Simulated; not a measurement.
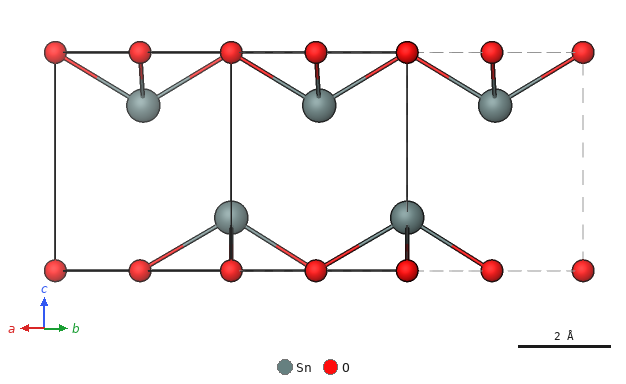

Polyhedral representation of a periodic structure, projected along [110]. The solid box is one conventional unit cell, and 1×2×1 cells are shown.

Cell dimensions are a = 5.43 Å, b = 5.43 Å, c = 4.76 Å, α = 90.00°, β = 90.00°, γ = 90.00°.

The bonds drawn are O–Sn up to 2.67 Å (cut-off distances).

The composition is SnO.

> State the lattice type.

Base-centred monoclinic.

> Describe the environment of the Sn atoms.

Each Sn has four O at about 2.2 to 2.3 Å.

> In how many dimensions do the bonds extend?

The contacts within bonding distance build SnO layers parallel to (001).

Source of the structure: a structure as deposited in the Crystallography Open Database. The cell was then strained or its atoms displaced on purpose. It was the input of a calculation with the program.

Time and hardware: a run of the PBE+D3(BJ) single point behind this (4 atoms in its input) needed 56 s on one thread of Arm Neoverse V2, with a peak memory of 0.8 GiB. The host was shared, so the time is rough. The program was a development build.
